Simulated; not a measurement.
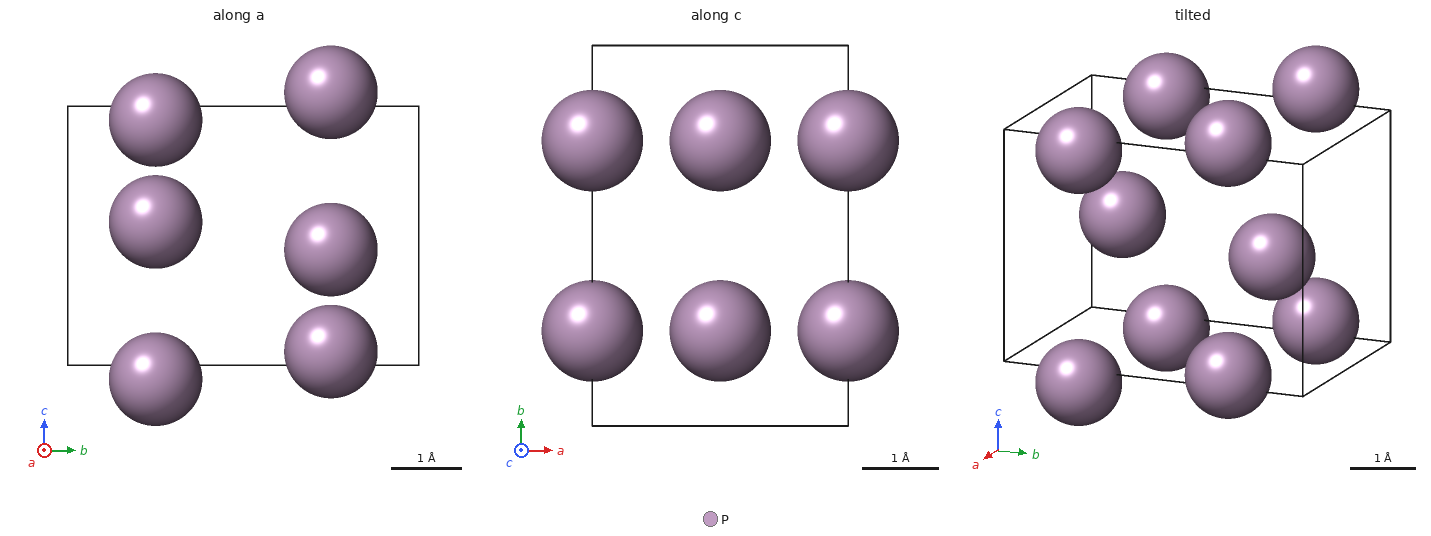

View along the a axis, along the c axis and slightly off an axis, drawn as a spheres-only model. The parallelepiped is the conventional unit cell.

### How many atoms make up the cell?

4 (phosphorus), counting shared atoms by their share.

### What are the crystal system and the lattice centring?

Body-centred orthorhombic.

### State the space group and its number.

Imma (No. 74), with P on 4e.

Its origin is a structure listed in the Materials Project. Earlier steps of the study may have refined or changed the cell and positions. A calculation with the program used it as input.

Cost: a run of the r2SCAN single point behind this (2 atoms in its input) needed 2 s on one thread of Intel Xeon 6975P-C (Granite Rapids), with a peak memory of 0.45 GiB. The host was shared, and the program was a development build.
